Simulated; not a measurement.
## Band-structure calculation, with input and output: Ag

Ag (P6₃/mmc, 4 atoms in the cell), computed with DFT, LDA, all-electron LAPW, scalar-relativistic, no spin polarisation.

The structure derives from an entry of the Crystallography Open Database. It belongs to a series of runs on one base structure; here: equal xx and yy strain of -3 %. Figures and captions count atoms from 1; the log counts them from 0 in places.

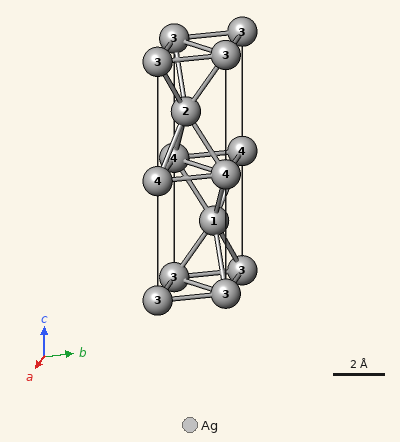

Figure 1. The structure (ball-and-stick view of the cell of the calculation, seen slightly off an axis; atoms are numbered from 1 in the order of the input). Near neighbours in the crystal (not all of them lie inside the picture): Ag has 12 Ag at 2.80 to 2.98 Å.

Results in brief

- outcome: converged
- space group (tolerance 0.01 Å): P6₃/mmc (194)
- electrons in bands: 116
- free energy: −578095.9827 eV
- Fermi energy: 18.518 eV
- pressure: −5.54 GPa
- electronic character: metal
- largest force (length of the vector): under 0.001 eV/Å
- hardware: 1 thread of Arm Neoverse V1, 24 GiB of memory available, shared host
- wall time: 2.3 min
- peak memory: 0.85 GiB

The input
```yaml
crystal:
  lattice:
    - [2.7996129413, 0.0, 0.0]
    - [-1.3998064707, 2.424535928, 0.0]
    - [0.0, 0.0, 10.0]
  atoms:
    - { symbol: Ag, position: [0.3333333333, 0.6666666667, 0.25] }
    - { symbol: Ag, position: [0.6666666667, 0.3333333333, 0.75] }
    - { symbol: Ag, position: [0.0, 0.0, 0.0] }
    - { symbol: Ag, position: [0.0, 0.0, 0.5] }
kpoints:
  mp_grid: { grid: [14, 14, 4] }
  band_path:
    path:
      - [0.0, 0.0, 0.0]
      - [0.5, 0.0, 0.0]
      - [0.3333333333, 0.3333333333, 0.0]
      - [0.0, 0.0, 0.0]
      - [0.0, 0.0, 0.5]
      - [0.5, 0.0, 0.5]
      - [0.3333333333, 0.3333333333, 0.5]
      - [0.0, 0.0, 0.5]
      - [0.5, 0.0, 0.5]
    npoints: 5
scf:
  occupations: { method: fermi_dirac, width: 0.08 }
hamiltonian:
  xc: lda
  pseudopotentials: { kind: all_electron, lapw: { basis_error: 0.0005 } }
output:
  forces: true
  stress: true
  eigenvalues: true
```

Launch command:
```bash
dft run input.yaml --threads 1 --pin off --max-ram 6144MiB --backend cpu --events-out ev --progress --plain --runs-dir out
```

Output
```
LAPW: plane waves up to 8.531 Å⁻¹, error target 5.0e-4 eV per atom; small_component_spin mean_spin; Ag in spheres of 1.400 Å, 29 of its electrons in bands, Dirac shells [] (how accurate: hamiltonian.pseudopotentials.lapw.basis_error, Limitations)
Engine: dft, aarch64-unknown-linux-gnu
Pseudopotentials: kind: all_electron
Pseudopotential: Ag, LAPW, valence charge 29, lapw/all_electron/scalar/gaussian/Ag, Koelling and Harmon's equation, gaussian nucleus
Functional definition: SPW92
  exchange = slater_x
  correlation = pw_c
Crystal: 4 atoms, lattice volume = 67.878 Å³
Basis set: ecut = 277.29025420791504 eV, 711 PW (Γ), exchange–correlation at level 2
Bands: 70, of which v1, the nominal top of the filled ones, is band 58 counted from 1 (57 counted from 0)
Symmetry: 24 space group operations
Space group: P63/mmc (ITA 194), of the structure as read, at distance tolerance 4.1e-5 Å
k-points: 72 of 784
Non-local potential: Ag, projectors of the file, none
Initial density: superposition of atomic densities (chi_scale 0.1, normalization cell)
Initial wavefunctions: plane waves of lowest kinetic energy (no species holds an atomic orbital)
Functional: x = slater, c = lda
iter 1 solved again at ethr=2.27e-4 eV; its pass at ethr=1.00e-1 eV (dr2=2.64e-1 eV) is discarded
SCF iter   1: F=—  HF=-578097.183503 eV  |F-HF|=—  |Δ(HF+E_count)|=         —  Δρ=2.48e-2  dr2=2.64e-1  ethr=2.27e-4  ⟨swp⟩=3.1  Hψ=32310  notcnv=0
preconditioner: auto → Kerker (q_TF=auto, 2.983 Å⁻¹)  [metal: Δε(μ)=0.026 eV  Ē_g=12.835 eV  σ=0.080 eV  W_gap=0.08  n_scr=38 (ndim 8)  ℏωp=29.9 eV  f_vac=0.008  D(μ)=1.40/eV (n_scr^D=6)]
iter 2 solved again at ethr=7.31e-6 eV; its pass at ethr=2.27e-4 eV (dr2=8.48e-3 eV) is discarded
SCF iter   2: F=—  HF=-578096.239451 eV  |F-HF|=—  |Δ(HF+E_count)|=   9.44e-1  Δρ=3.53e-3  dr2=8.49e-3  ethr=7.31e-6  ⟨swp⟩=2.0  Hψ=25662  notcnv=0
SCF iter   3: F=—  HF=-578095.994910 eV  |F-HF|=—  |Δ(HF+E_count)|=   2.45e-1  Δρ=6.74e-3  dr2=2.65e-2  ethr=7.31e-6  ⟨swp⟩=3.0  Hψ=15813  notcnv=0
SCF iter   4: F=—  HF=-578095.982004 eV  |F-HF|=—  |Δ(HF+E_count)|=   1.29e-2  Δρ=3.02e-3  dr2=6.75e-3  ethr=7.31e-6  ⟨swp⟩=2.0  Hψ=14326  notcnv=0
SCF iter   5: F=—  HF=-578095.982816 eV  |F-HF|=—  |Δ(HF+E_count)|=   8.12e-4  Δρ=6.98e-4  dr2=3.80e-4  ethr=5.81e-6  ⟨swp⟩=2.0  Hψ=13232  notcnv=0
SCF iter   6: F=—  HF=-578095.982981 eV  |F-HF|=—  |Δ(HF+E_count)|=   1.65e-4  Δρ=3.70e-4  dr2=1.78e-4  ethr=3.27e-7  ⟨swp⟩=2.0  Hψ=14542  notcnv=0
SCF iter   7: F=—  HF=-578095.982682 eV  |F-HF|=—  |Δ(HF+E_count)|=   2.99e-4  Δρ=1.39e-4  dr2=8.66e-6  ethr=1.53e-7  ⟨swp⟩=2.0  Hψ=14540  notcnv=0
SCF iter   8: F=—  HF=-578095.982683 eV  |F-HF|=—  |Δ(HF+E_count)|=   5.58e-7  Δρ=2.48e-5  dr2=4.36e-7  ethr=7.47e-9  ⟨swp⟩=2.0  Hψ=14540  notcnv=0
SCF iter   9: F=-578095.982683 eV  HF=-578095.982683 eV  |F-HF|=3.91e-8  |Δ(HF+E_count)|=   2.47e-7  Δρ=6.27e-6  dr2=2.78e-8  ethr=3.76e-10  ⟨swp⟩=2.1  Hψ=14549  notcnv=0
SCF 1 converged in 9 iterations: F = -578095.982683 eV  dr2 = 2.78e-8
NSCF: frozen V_eff on 41 k-points
SCF converged after 9 iterations
Free energy (F): -578095.982683 eV
Harris-Foulkes:  -578095.982683 eV  (|F-HF|=3.91e-8)
Internal energy: -578095.954984 eV  (E = F + TS)
E sigma→0 (E₀):  -578095.968833 eV
Entropy (-TS):   -0.027698 eV (-6.925 meV/atom)
Fermi energy:    18.518005 eV
--- Per-component energies (eV) ---
  E_band       = -14321.602982
  E_kinetic    = 604266.146922
  E_xc         = -15729.406652
  E_electrostatic = -1166632.695254  (all electrons and nuclei)
  E_smearing   = -0.027698  (= −TS)
  E_closure    = 0.000000  (closes the sum)
  E_atoms      = -578080.995476  (free atoms, spherical and without spin; not in F)
  Σ components = -578095.982683   (vs F -578095.982683, Δ=0.00e0)
  Basis errors (estimates in eV, not in F): energy 1.2e-4 per atom: plane waves 1.1e-4 (5.7e-5 summed), levels above the bands 2.4e-65, relativity 2.4e-9, radial functions 1.2e-5, core shells 1.1e-8; eigenvalues (radial functions only) 3.4e-7; not estimated: angular momenta, meshes, grids; target (lapw.basis_error) 5.0e-4; muffin-tin radii Ag 1.400 Å
--- Forces (eV/Å), atoms counted from 1 ---
  atom   1  Ag     0.00000000    -0.00000000     0.00000000
  atom   2  Ag    -0.00000000     0.00000000     0.00000000
  atom   3  Ag    -0.00000000     0.00000000     0.00000000
  atom   4  Ag    -0.00000000     0.00000000     0.00000000
  max |Σ_I F_I| component: 8.67e-19 eV/Å
--- Stress (GPa, compression-positive) ---
       -2.747942       0.000000       0.000000
       -0.000000      -2.747942      -0.000000
        0.000000      -0.000000     -11.122073
  P = ⅓ Tr σ = -5.5393 GPa (-55.393 kbar)
--- Band table (eV; the first three rows and the last of 72) ---
  k-point 0: bands = ["-336.9563", "-336.9563", "-336.9563", "-336.9563", "-336.9513", "-336.9513", "-336.9496", "-336.9496", "-336.9496", "-336.9496", "-336.9450", "-336.9450", "-336.9444", "-336.9444", "-336.9444", "-336.9444", "-336.9386", "-336.9386", "-336.9386", "-336.9386", "-73.2366", "-73.2332", "-73.2272", "-73.2239", "-36.8198", "-36.7606", "-36.7551", "-36.7038", "-36.7038", "-36.6991", "-36.6991", "-36.6954", "-36.6930", "-36.6930", "-36.6882", "-36.6882", "10.6007", "11.7643", "11.7685", "11.9440", "13.3517", "13.7501", "13.7501", "13.7703", "13.7715", "13.7882", "13.7882", "13.8743", "13.8743", "13.9187", "13.9187", "14.7993", "14.7993", "15.0958", "15.0958", "15.1863", "15.1863", "15.5112", "15.5112", "17.4489", "20.9052", "27.7526", "27.7590", "33.8434", "34.6019", "35.4639", "35.4939", "36.1383", "37.8049", "37.8049"]
  k-point 1: bands = ["-336.9563", "-336.9563", "-336.9563", "-336.9563", "-336.9513", "-336.9513", "-336.9496", "-336.9496", "-336.9496", "-336.9496", "-336.9450", "-336.9450", "-336.9444", "-336.9444", "-336.9444", "-336.9444", "-336.9386", "-336.9386", "-336.9386", "-336.9386", "-73.2362", "-73.2339", "-73.2266", "-73.2243", "-36.8151", "-36.7817", "-36.7339", "-36.7033", "-36.7033", "-36.7002", "-36.7002", "-36.7002", "-36.6919", "-36.6919", "-36.6887", "-36.6887", "10.7035", "11.4027", "11.9380", "11.9533", "13.3445", "13.4294", "13.7606", "13.7606", "13.7921", "13.7921", "13.8691", "13.8691", "13.9052", "13.9052", "14.5163", "14.8280", "14.8280", "15.0081", "15.0081", "15.2801", "15.2801", "15.4805", "15.4805", "16.7735", "21.7701", "25.5795", "29.9346", "33.3796", "34.6614", "34.9978", "35.8291", "36.0495", "37.9248", "37.9248"]
  k-point 2: bands = ["-336.9563", "-336.9563", "-336.9563", "-336.9563", "-336.9513", "-336.9513", "-336.9496", "-336.9496", "-336.9496", "-336.9496", "-336.9450", "-336.9450", "-336.9444", "-336.9444", "-336.9444", "-336.9444", "-336.9386", "-336.9386", "-336.9386", "-336.9386", "-73.2352", "-73.2352", "-73.2253", "-73.2253", "-36.8018", "-36.8018", "-36.7137", "-36.7137", "-36.7020", "-36.7020", "-36.7020", "-36.7020", "-36.6901", "-36.6901", "-36.6901", "-36.6901", "10.9945", "10.9945", "11.9676", "11.9676", "13.3441", "13.3441", "13.7834", "13.7834", "13.7834", "13.7834", "13.8781", "13.8781", "13.8781", "13.8781", "14.9041", "14.9041", "14.9041", "14.9041", "15.3964", "15.3964", "15.3964", "15.3964", "15.5901", "15.5901", "23.5266", "23.5266", "31.9311", "31.9311", "34.7918", "34.7918", "35.9207", "35.9207", "38.2246", "38.2246"]
  k-point 71: bands = ["-336.9563", "-336.9563", "-336.9563", "-336.9563", "-336.9513", "-336.9513", "-336.9496", "-336.9496", "-336.9496", "-336.9496", "-336.9450", "-336.9450", "-336.9444", "-336.9444", "-336.9444", "-336.9444", "-336.9386", "-336.9386", "-336.9386", "-336.9386", "-73.2125", "-73.2125", "-73.2065", "-73.2065", "-36.8465", "-36.8465", "-36.8349", "-36.8349", "-36.8179", "-36.8179", "-36.8046", "-36.8046", "-36.7320", "-36.7320", "-36.7236", "-36.7236", "12.8264", "12.8264", "13.0955", "13.0955", "13.2219", "13.2219", "13.4405", "13.4405", "13.8120", "13.8120", "13.8630", "13.8630", "14.3499", "14.3499", "14.7117", "14.7117", "15.3255", "15.3255", "15.4784", "15.4784", "21.8302", "21.8302", "22.2079", "22.2079", "23.9035", "23.9035", "25.0661", "25.0661", "25.9093", "25.9093", "27.4738", "27.4738", "30.6239", "30.6239"]
```

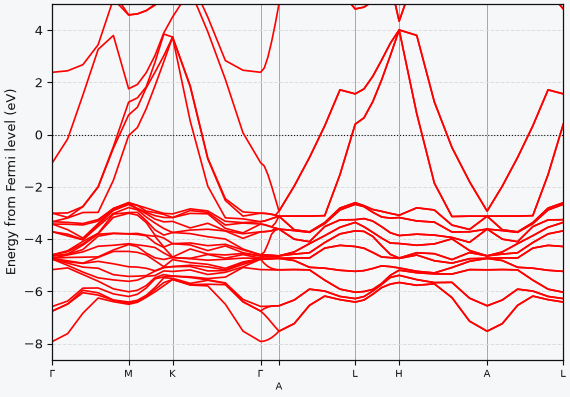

Figure 2. Band structure along Γ–M–K–Γ–A–L–H–A–L, with energies from the Fermi level. Bands cross the Fermi level: a metal at this level of theory.
